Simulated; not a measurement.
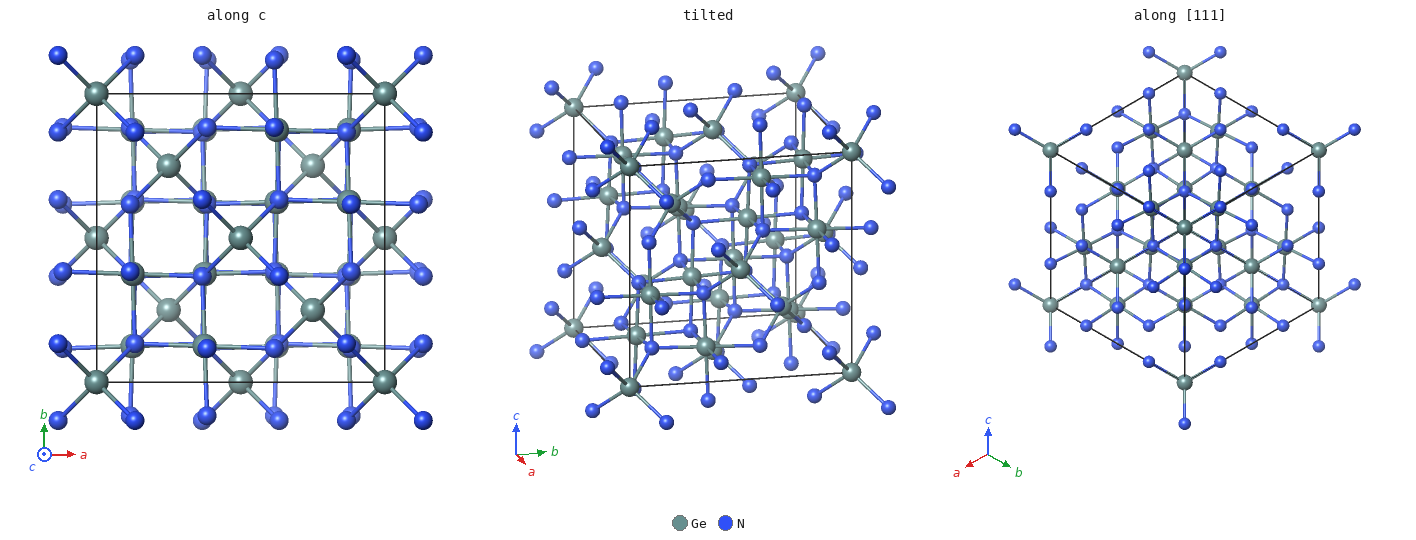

We look at a ball-and-stick model of the crystal along the c axis, slightly off an axis and along [111]. The wireframe shows the conventional unit cell. Some atoms of the next cells are drawn as well.

Treated as bonds: Ge–N up to 2.48 Å (cut-off distances).

The composition is Ge$_{3}$N$_{4}$.

Question: What are the neighbours of N?

Answer: Each N has four Ge.

Question: What is the topology of the bonding, in broad terms?

Answer: The bonds build a three-dimensional framework.

The initial geometry was a structure as deposited in the Crystallography Open Database. The atoms were relaxed in a fixed cell with DFT, PBE, plane-wave PAW, scalar-relativistic, frozen cores.

Cost: a run of the calculation behind this (14 atoms in its input) took 11 s of wall time on one thread of AMD EPYC 9R14 (Zen 4), with a peak memory of 0.54 GiB. The host was shared, and the program was a development build.
